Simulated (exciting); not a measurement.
System: Tc, space group P6_3/mmc (No. 194).

The given structure:
```xyz
2
Lattice="2.7400 0.0000 0.0000 -1.3700 2.3729 0.0000 0.0000 0.0000 4.3980" Properties=species:S:1:pos:R:3 pbc="T T T"
Tc    1.3700    0.7910    3.2985
Tc    0.0000    1.5819    1.0995
```

Method: all-electron LAPW DFT, no spin polarisation; energies at scaled volumes of the given cell, shape and fractions fixed, counted from the fit's minimum, third-order Birch-Murnaghan fit (exciting sodium). Level: PBEsol.

k mesh 11×11×6; occupations Fermi–Dirac; smearing width 0.05 eV; potentials all electron LAPW+lo, shipped species files; program settings rgkmax 9.

What does the calculation give for the energy against volume? The volume takes the values 13.44, 13.73, 14.01, 14.30, 14.58, 14.87, 15.16 Å³/atom.

A third-order Birch–Murnaghan fit gives V0 = 14.02 Å³/atom, B0 = 328 GPa and B′ = 4.5. The energy is 26.66 meV/atom at volume 13.44 Å³/atom and 81.42 meV/atom at 15.16 Å³/atom; the lowest computed point is at volume 14.01 Å³/atom (0.01 meV/atom).

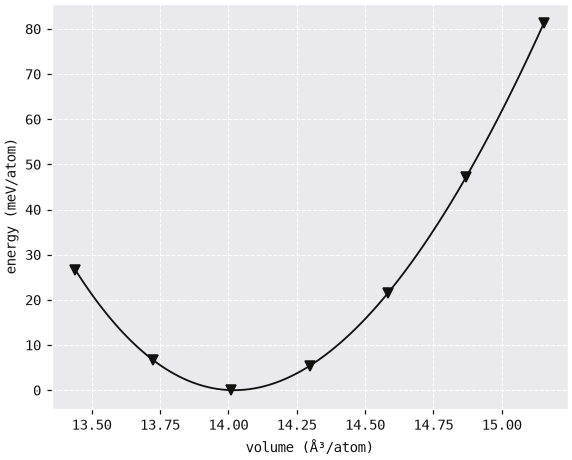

Keep in mind: the atomic fractions, and in a volume scan the shape, are frozen while scaling, which makes layered, chain and framework solids too stiff.

Time and hardware: 7 of the runs behind this (PBEsol equation of state; inputs of 2 atoms) needed 83 to 99 s of wall time each (median 88 s), on one thread of Arm Neoverse V1. Launch command: `OMP_NUM_THREADS=1 exciting_smp`. The hosts were shared, so the times are rough.
